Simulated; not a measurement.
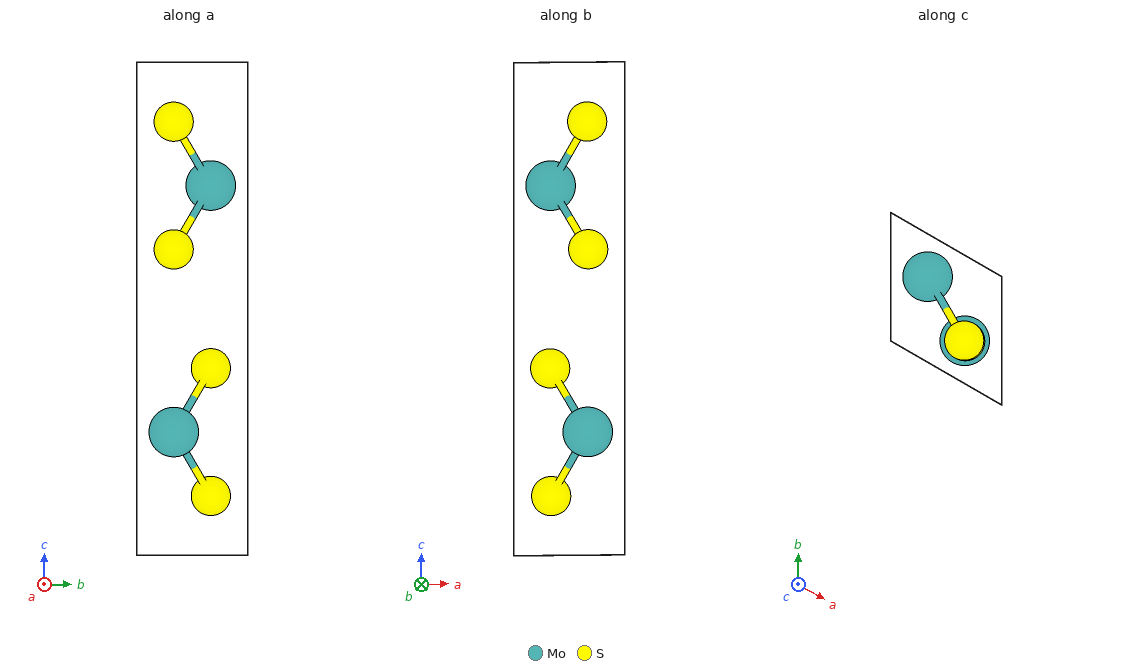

An orthographic ball-and-stick view of the structure, along the a axis, along the b axis and along the c axis. Atoms at the boundary of the unit cell (the box) are drawn once for each face, edge or corner they touch.

Sticks mark Mo–S up to 3.02 Å (cut-off distances).

**Work out the formula from the picture.**

MoS$_{2}$. The cell holds 2 Mo, 4 S, counting shared atoms by their share.

**What extended units do the bonds make?**

The contacts within bonding distance build MoS2 layers parallel to (001).

**What structure would it have without the distortion?**

Strictly the space group is C2/c (No. 15, within 0.01 Å). It is a distorted form of a primitive hexagonal structure, space group P6_3/mmc (No. 194) within 0.25 Å: 2H molybdenite (MoS₂) type.

It derives from a structure listed in the Materials Project. Later steps of the study changed the cell or its atoms. It was run through an electronic-structure code as a DFT input.

Timing: a run of the calculation behind this (6 atoms in its input, 2 SCF iterations) needed 65 s on one thread of Intel Xeon Platinum 8488C (Sapphire Rapids), with a peak memory of 0.9 GiB. The host was shared, so the time is rough. The program was a development build.
